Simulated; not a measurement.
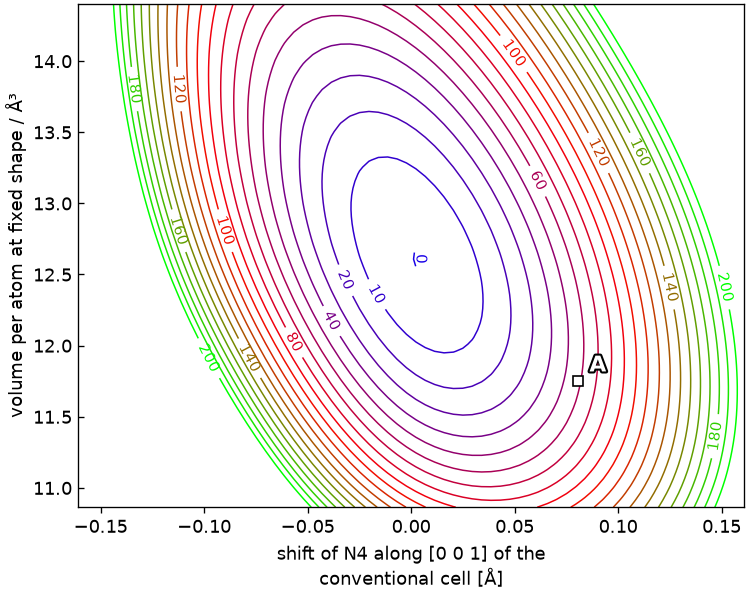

LiMgBN₂ (I-4m2, No. 119; 5 atoms in the cell). 
- The energy is mapped over a free internal coordinate and the cell.
- The first coordinate is: shift of N4 along [0 0 1] of the conventional cell, Cartesian (0 0 1), its symmetry partners moved as symmetry demands (measured in the relaxed cell); the second: volume per atom at fixed shape.
- Nothing is relaxed (all other coordinates fixed).
- The grid has 5 × 5 points.
- Points are written as (first, second).
- All energies are given in meV/atom relative to the lowest grid point.
- Level of theory: DFT PBEsol, scalar-relativistic, plane waves, PAW. Settings: cutoff 520 eV, k-mesh 8×8×8, gaussian smearing 0.05 eV, no spin polarisation.

The picture shows contour lines labelled in meV/atom (none above 200), the point A. Between grid points the surface is interpolated.

Q: Is A at rest? If not, where is it pushed?

A: A, at (0.081 Å, 11.75 Å³), is not a stationary point. The computed force is 1200 meV/atom for each Å towards smaller values of the first coordinate and 17 meV/atom for each Å³ towards larger values of volume per atom at fixed shape.

The run behind this (5 atoms in its input) took 7.4 min of wall time on one thread of Arm Neoverse N1. Command: `dft run input.yaml --threads 1 --pin off --max-ram 2048MiB --backend cpu --events-out ev --progress --plain --runs-dir out`. The host was shared, and the program was a development build.
